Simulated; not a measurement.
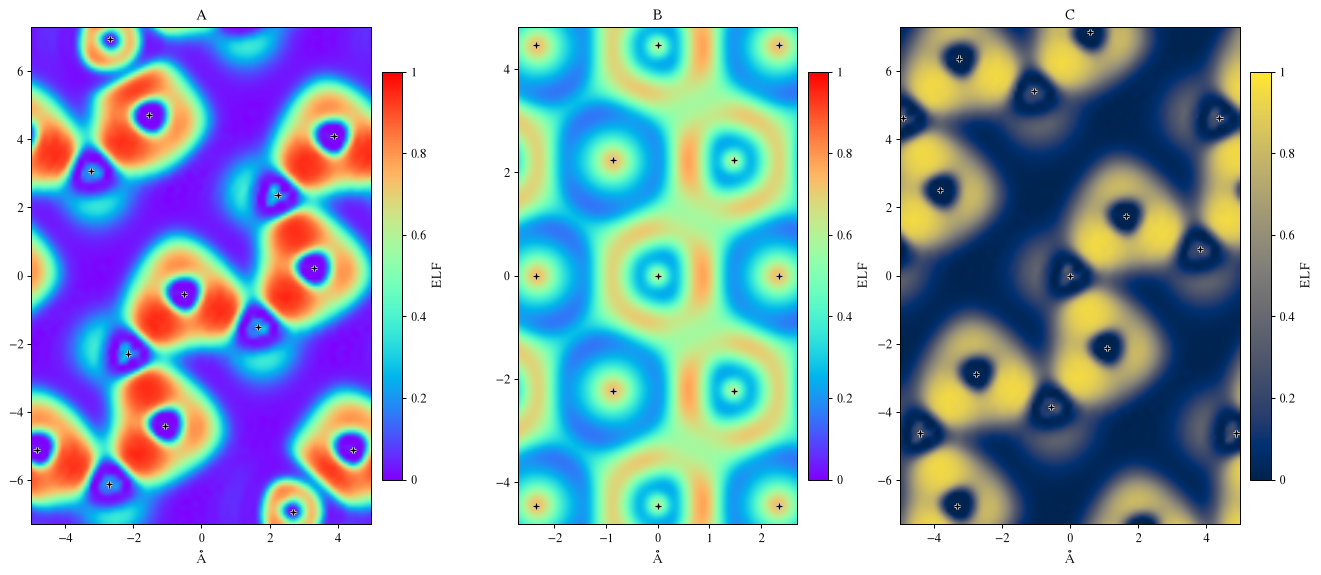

The electron localisation function of 3 systems, each on a plane through atoms (crosses mark nuclei in the plane).

The calculation used DFT PBE, scalar-relativistic, plane waves, PAW.

System 1: ScAl$_{17}$P$_{18}$ (cell charge +1, with a compensating background) (cell with a defect), the (101̄) plane of the calculation cell. The program warned that a starting moment wasn't kept; spin-polarised, but the moments vanished.

System 2: AlP, the (11̄0) plane of the calculation cell. Space group P6₃mc; a structure from a database of computed crystals, not necessarily the ambient phase.

System 3: SiNi, the (110) plane of the conventional cell. Space group Pmmn; computed without spin polarisation.

```xyz
4
Lattice="3.0553 0.0000 0.0000 0.0000 3.2583 0.0000 0.0000 0.0000 4.7094" Properties=species:S:1:pos:R:3 pbc="T T T"
Si    1.5276    1.6292    3.9709
Si    0.0000    0.0000    0.7385
Ni    1.5276    1.6292    1.6121
Ni    0.0000    0.0000    3.0973
```

Question: Match each panel to its system.

Answer: Panel A is system 1, ScAl$_{17}$P$_{18}$: the plane holds Sc, Al and P. Al–P (2.38 Å): the ELF peaks at about 0.95 between the atoms. Panel B is system 3, SiNi: the plane holds Si and Ni. Si–Ni (2.35 Å): the ELF peaks at about 0.80 in the valence shell of Si, 0.9 Å from its nucleus, and is about 0.50 at the midpoint. Panel C is system 2, AlP: the plane holds Al and P. Al–P (2.39 Å): the ELF peaks at about 0.95 between the atoms: a covalent bond.

Wall time of the runs: PBE single point (36 atoms), 12 s on 4 threads of AMD EPYC 7R43 (Zen 3); PBE relaxation (36 atoms), 1.7 min on 4 threads of Arm Neoverse V2; PBE cell relaxation (4 atoms), 2.1 min on one thread of Arm Neoverse V2. The times give a sense of scale, and aren't a controlled comparison. The hosts were shared, so the times are rough. The program was a development build.
